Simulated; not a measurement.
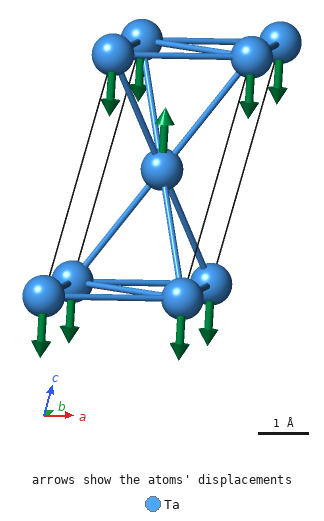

Phonons of crystalline Ta, space group Fm-3m (No. 225), at the zone centre of a doubled cell. The levels lie at 43 (×2), 192 cm⁻¹. One mode is drawn. Displacements are drawn as green arrows; their common scale and sign are arbitrary. A ball-and-stick model of the cell of the calculation, seen from a free direction.

Level of theory: DFT r2SCAN, scalar-relativistic, plane waves, PAW. Set-up: plane-wave cutoff 500 eV; k-point mesh 24 × 24 × 24; occupations gaussian; smearing width 0.15 eV; no spin polarisation.

Question: To which level does it belong?

Answer: The level at 192 cm⁻¹. This is a non-degenerate mode, the highest level (the three translations aside). All motion is along [1 1 −3] of the drawn cell; atoms of one kind move against one another, with no net shift of their sublattice. It changes sign from one half of the doubled cell to the other: it belongs to the zone boundary, q = (0, 0, 1/2) in the reciprocal vectors of the undoubled cell.

Time and hardware: the r2SCAN phonon run behind this needed 12 min on 2 threads of AMD EPYC (Zen 3), with a peak memory of 3.5 GiB. The command was `dft run input.yaml --threads 2 --pin off --max-ram 5120MiB --backend cpu --events-out ev --progress --plain --runs-dir out`. The host was shared with other jobs. The program was a development build.
